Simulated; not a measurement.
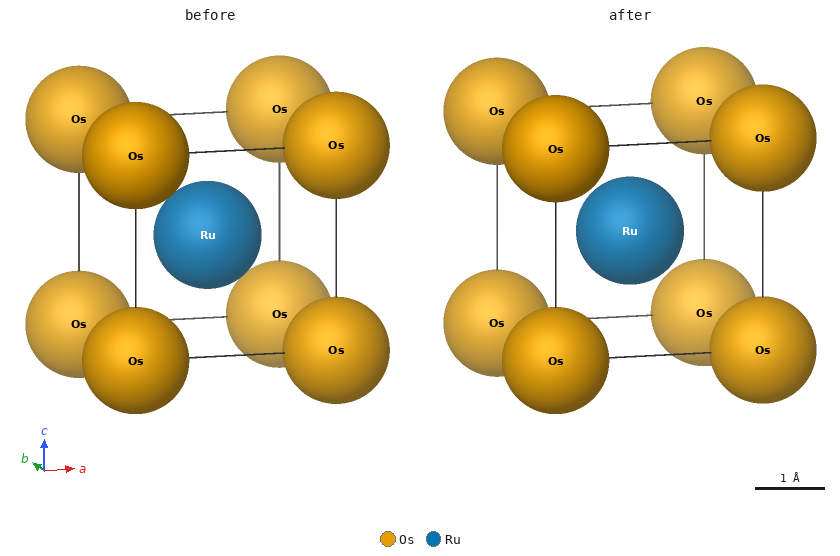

Left: a symmetric starting cell of OsRu (made from another compound by putting Os in place of Hf). Right: the same structure after one change, at the same scale. The picture is a spheres-only view of the cell of the calculation, seen slightly off an axis.

The calculation used DFT PBE, scalar-relativistic, plane waves, PAW. Settings: plane-wave cutoff 420 eV; k-point mesh 14 × 14 × 14; occupations gaussian; smearing width 0.1 eV; no spin polarisation.

Q: Which change leads from the left to the right?

A: All lengths are scaled by +3.4 % (volume +10.4 %), the atoms keeping their fractional coordinates. No relaxation follows. The starting cell wasn't computed here and needn't be at equilibrium, so the pressure needn't be due to the change alone.

Q: And its effect?

A: The pressure is −18.1 GPa (not all of it need come from the change, since the unchanged cell can be under pressure at this level too). All forces vanish by symmetry. Some distances before and after: Os–Ru 2.631 → 2.719 Å. The space group stays Pm-3m (No. 221).

The PBE single point behind this (2 atoms in its input) needed 6.7 s (wall time) on one thread (processor not recorded). The command was `dft run input.yaml --threads 1 --pin off --max-ram 1331MiB --backend cpu --events-out ev --progress --plain --runs-dir out`. The program was a development build.
